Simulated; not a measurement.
## HfN: geometry relaxation (part 2 of 2)

The same run, continued: HfN (Fm-3m, 2 atoms in the cell); DFT PBEsol, scalar-relativistic, plane waves, PAW, no spin polarisation; cutoff 420 eV, 16×16×16 k-mesh, Gaussian smearing of 0.1 eV. The structure derives from an entry of the Crystallography Open Database.

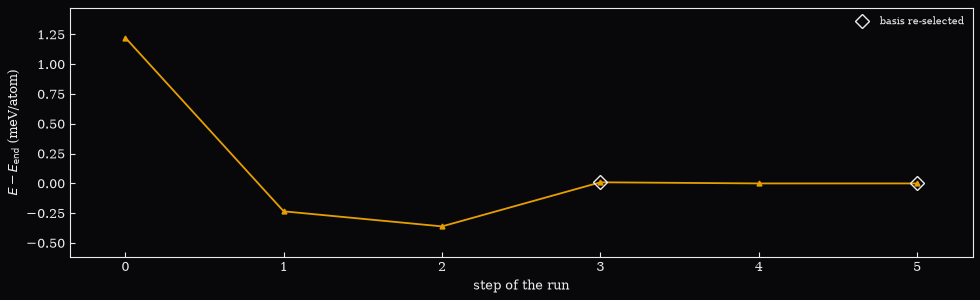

*Progress of the relaxation, step by step (the first geometry is step 0 here and step 1 in the log).*

Over 3 geometry steps the energy falls by 1.2 meV per atom. All forces vanish by symmetry, so only the cell relaxes. Pressure: −3.04 GPa at the start and 0.00 GPa at the end. 1 further SCF at an unchanged geometry re-selected the plane-wave basis for the new cell. The atoms keep their places relative to the cell (all moves are under 0.005 Å). Cell: a = b = c 4.518 → 4.502 Å (−0.4 %). Volume −1.1 %. Distances before and after: Hf1–Hf1 3.195 → 3.183 Å, Hf1–N2 2.259 → 2.251 Å. The space group stays Fm-3m (No. 225). The energy change given includes the shifts at the re-selections in mid-walk, which come without any move. A last SCF at the same geometry on a re-selected plane-wave basis shifts the energy by next to nothing (0.0 meV per atom). (Atoms are counted from 1 in the order of the input.)

```
basis re-selected at this cell: Δ(F+E_penalty+E_count) = -3.110e-10 eV, ΔP = -0.001 GPa vs the last step (what re-selecting the basis moved, of the pressure what is left beyond the Pulay correction that the steps carried, after the strain that the cell walked since its last selection, with what the two solves' SCF thresholds leave and, on support functions, any second-order correction that the steps lacked; it is no measure of the basis error at this ecutwfc). This SCF's stress stands 1.65e-3 GPa from its target on what of the cell is left free (relax.cell.stress_tol is 5.00e-2 GPa) and its largest allowed force component is 4.21e-30 eV/Å (relax.f_tol is 5.00e-3 eV/Å): within both
SCF converged after 5 iterations
Free energy (F): -15980.251161 eV
Harris-Foulkes:  -15980.251161 eV  (|F-HF|=9.09e-12)
Internal energy: -15980.248089 eV  (E = F + TS)
E sigma→0 (E₀):  -15980.249625 eV
Entropy (-TS):   -0.003072 eV (-1.536 meV/atom)
Fermi energy:    23.968190 eV
--- Per-component energies (eV) ---
  E_band       = 186.894440
  E_kinetic    = 557.403753
  E_local      = -4693.680955  (includes V_loc(G=0)·N_el)
  E_nonlocal   = -1192.584147
  E_hartree    = 2229.736176
  E_xc         = -359.057899
  E_vxc        = -344.585222  (∫ρ·V_xc dr)
  E_paw        = -6929.700465  (= ΣΔE_a)
  E_vpaw       = 1400.868588  (= ΣTr[D̂ρ^β])
  E_aug_tail   = 0.000093  (compensation charges beyond the density's cutoff)
  E_ewald      = -5593.643835
  E_core_change = 1.279190  (= ΣΔE_core)
  E_smearing   = -0.003072  (= −TS)
  E_closure    = -0.000000  (closes the sum)
  Σ components = -15980.251161   (vs F -15980.251161, Δ=0.00e0)
--- Forces (eV/Å), atoms counted from 1 ---
  atom   1  Hf    -0.00000000    -0.00000000     0.00000000
  atom   2  N      0.00000000    -0.00000000     0.00000000
  max |Σ_I F_I| component: 7.36e-30 eV/Å
--- Stress (GPa, compression-positive) ---
       -0.001648      -0.000000      -0.000000
       -0.000000      -0.001648       0.000000
       -0.000000       0.000000      -0.001648
  P = ⅓ Tr σ = -0.0016 GPa (-0.016 kbar)
--- Band table (eV; the first three rows and the last of 145) ---
  k-point 0: bands = ["-38.6618", "-7.0636", "-7.0636", "-7.0636", "6.4517", "11.3905", "11.3905", "11.3905", "11.4268", "11.5308", "11.5308", "11.5308", "21.0614", "21.0614", "21.0614", "23.5685", "23.5685", "23.5685", "25.8467", "25.9178"]
  k-point 1: bands = ["-38.6594", "-7.1062", "-7.0670", "-7.0670", "6.5436", "11.3913", "11.3940", "11.3940", "11.4288", "11.5278", "11.5278", "11.5309", "20.6408", "20.8089", "20.8089", "23.6974", "23.7096", "23.7096", "26.1390", "26.2344"]
  k-point 2: bands = ["-38.6523", "-7.2255", "-7.0769", "-7.0769", "6.8069", "11.3946", "11.4041", "11.4041", "11.4349", "11.5195", "11.5195", "11.5312", "19.7081", "20.2291", "20.2291", "23.9144", "24.0756", "24.0756", "26.8812", "27.0516"]
  k-point 144: bands = ["-38.5751", "-7.6487", "-7.6487", "-7.4285", "8.1541", "11.4441", "11.4577", "11.4577", "11.4818", "11.4818", "11.5085", "11.5497", "17.7959", "18.4742", "18.4742", "25.1146", "25.1146", "29.5929", "29.6151", "30.1960"]
--- Relaxed structure (4 steps of the walk, 4 accepted, 2 SCFs on fresh bases) ---
  F+E_penalty+E_count = -15980.25116118 eV   max|allowed force component| = 4.207e-30 eV/Å   (the final SCF, on the basis selected at the relaxed cell)
  cell:  # Å, volume = 22.8048 Å³
    - [9.17166965921206e-34, 2.2507757578555876, 2.2507757578555876]
    - [2.2507757578555876, 1.1846739976482243e-33, 2.2507757578555876]
    - [2.2507757578555876, 2.2507757578555876, -9.044285358389672e-34]
  atoms:
    - { symbol: Hf, position: [5.272986316440139e-37, -1.0268447037053441e-36, -5.272986316457301e-37] }
    - { symbol: N, position: [0.5, 0.5, 0.5] }
```

Trajectory as extended XYZ (Å, eV, eV/Å), 6 frames, from step=1 to step=6
```
2
Lattice="0.0000 2.2590 2.2590 2.2590 0.0000 2.2590 2.2590 2.2590 0.0000" Properties=species:S:1:pos:R:3:forces:R:3 step=1 energy=-15980.24871 pressure_GPa=-3.04
Hf    0.0000    0.0000    0.0000    0.0000   0.0000   0.0000
N     2.2590    2.2590    2.2590    0.0000   0.0000   0.0000
2
Lattice="0.0000 2.2465 2.2465 2.2465 0.0000 2.2465 2.2465 2.2465 0.0000" Properties=species:S:1:pos:R:3:forces:R:3 step=2 energy=-15980.25163 pressure_GPa=1.69
Hf    0.0000    0.0000    0.0000    0.0000   0.0000   0.0000
N     2.2465    2.2465    2.2465    0.0000   0.0000   0.0000
2
Lattice="0.0000 2.2510 2.2510 2.2510 0.0000 2.2510 2.2510 2.2510 0.0000" Properties=species:S:1:pos:R:3:forces:R:3 step=3 energy=-15980.25188 pressure_GPa=-0.03
Hf    0.0000    0.0000    0.0000    0.0000   0.0000   0.0000
N     2.2510    2.2510    2.2510    0.0000   0.0000   0.0000
2
Lattice="0.0000 2.2510 2.2510 2.2510 0.0000 2.2510 2.2510 2.2510 0.0000" Properties=species:S:1:pos:R:3:forces:R:3 step=4 energy=-15980.25114 pressure_GPa=-0.07
Hf    0.0000    0.0000    0.0000    0.0000   0.0000   0.0000
N     2.2510    2.2510    2.2510    0.0000   0.0000   0.0000
2
Lattice="0.0000 2.2508 2.2508 2.2508 0.0000 2.2508 2.2508 2.2508 0.0000" Properties=species:S:1:pos:R:3:forces:R:3 step=5 energy=-15980.25116 pressure_GPa=-0.00
Hf    0.0000    0.0000    0.0000    0.0000   0.0000   0.0000
N     2.2508    2.2508    2.2508    0.0000   0.0000   0.0000
2
Lattice="0.0000 2.2508 2.2508 2.2508 0.0000 2.2508 2.2508 2.2508 0.0000" Properties=species:S:1:pos:R:3:forces:R:3 step=6 energy=-15980.25116 pressure_GPa=-0.00
Hf    0.0000    0.0000    0.0000    0.0000   0.0000   0.0000
N     2.2508    2.2508    2.2508    0.0000   0.0000   0.0000
```

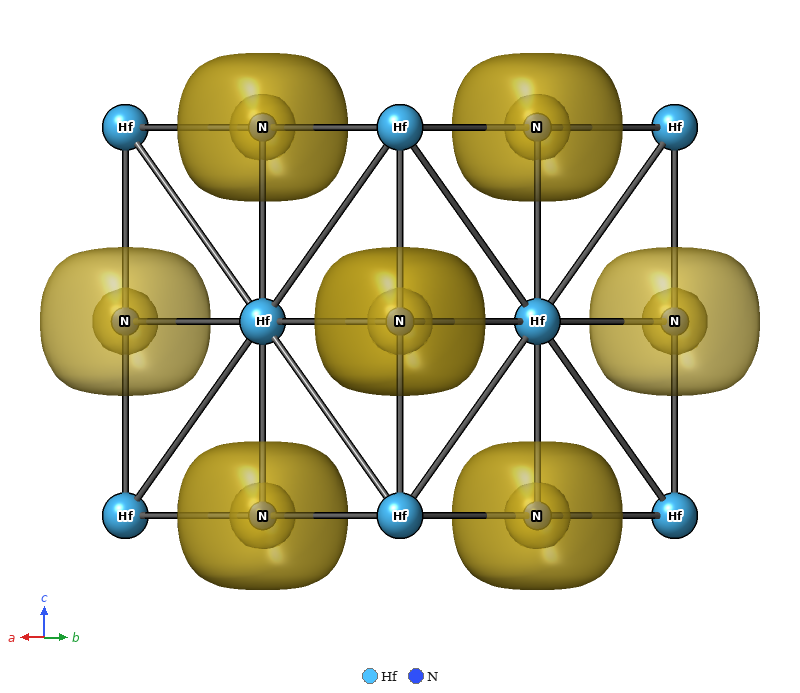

*Isosurface of the ELF at 0.6 (yellow), seen along [110]. Only the valence region is drawn (cores and ρ < 0.01 e/Å³ removed). Sticks mark near contacts. The outline is the cell set on symmetry axes.*

Profiles from the grid: Hf–N (2.25 Å): the ELF peaks at about 0.80 in the valence shell of N, 0.6 Å from its nucleus, and drops to about 0.15 between the two atoms (a polar contact without a shared pair, in a metal). Hf–Hf (3.18 Å): the ELF is about 0.15 at the midpoint; no localised pair between them. The fields are those of the smooth PAW valence density.

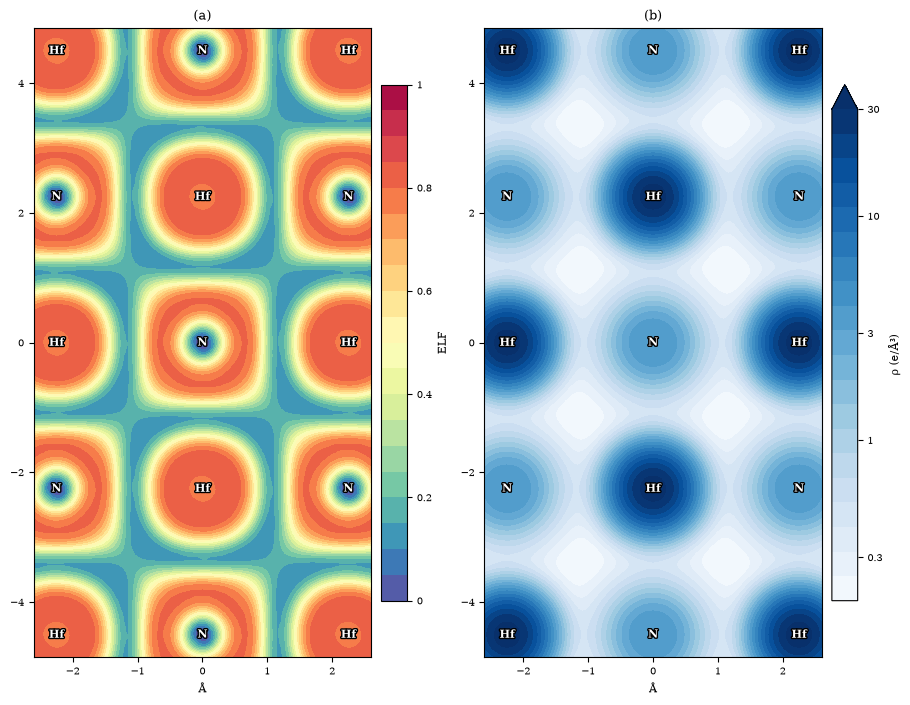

*(a) ELF; (b) valence electron density on the (001) plane of the conventional cell.*

Hf–N (2.25 Å): the density is about 0.53 e/Å³ at the midpoint; the ELF peaks at about 0.80 in the valence shell of N, 0.6 Å from its nucleus, and drops to about 0.15 between the two atoms; a polar contact without a shared pair, in a metal. Hf–Hf (3.18 Å): ρ is about 0.19 e/Å³ halfway; the ELF is about 0.15 at the midpoint (no localised pair between them). Away from the nuclei the density in this plane falls to 0.19 e/Å³ at its lowest. The strong features right at Hf lie inside the PAW spheres (semicore, d or f shells) and say nothing about bonding.

The run was set up as follows.

The input
```yaml
crystal:
  lattice:
    - [0.0, 2.259, 2.259]
    - [2.259, 0.0, 2.259]
    - [2.259, 2.259, 0.0]
  atoms:
    - { symbol: Hf, position: [0.0, 0.0, 0.0] }
    - { symbol: "N", position: [0.5, 0.5, 0.5] }
basis:
  ecutwfc: 420
kpoints:
  mp_grid: { grid: [16, 16, 16] }
hamiltonian:
  xc: pbesol
scf:
  occupations: { method: gaussian, width: 0.1 }
output:
  forces: true
  stress: true
  eigenvalues: true
  write_density: true
  write_potential: true
  elf: true
  volumetric_format: npy
relax:
  adjacent_minimum: "off"
  f_tol: 0.005
  max_steps: 80
  cell: { stress_tol: 0.05 }
```

Command:
```bash
dft run input.yaml --threads 2 --pin off --max-ram 5120MiB --backend cpu --events-out ev --progress --plain --runs-dir out
```

Key numbers

```tsv
quantity	value
outcome	converged
space group (tolerance 0.01 Å)	Fm-3m (225)
electrons treated	31
free energy	−15980.2512 eV
Fermi energy	23.968 eV
gap on the k-point mesh	none (metallic)
pressure	0.00 GPa
final volume	22.80 Å³
largest force (length of the vector) at the end	under 0.001 eV/Å
final cell	a = 3.183 Å, b = 3.183 Å, c = 3.183 Å, α = 60.00°, β = 60.00°, γ = 60.00°
hardware	2 threads of AMD EPYC (Zen 3), 189 GiB of memory available, shared host
wall time	31 s (CPU time 55 s)
peak memory	0.41 GiB
```

Remarks

Spin–orbit coupling is left out, which matters for Hf. The cell holds an odd number of electrons but the run has no spin polarisation.
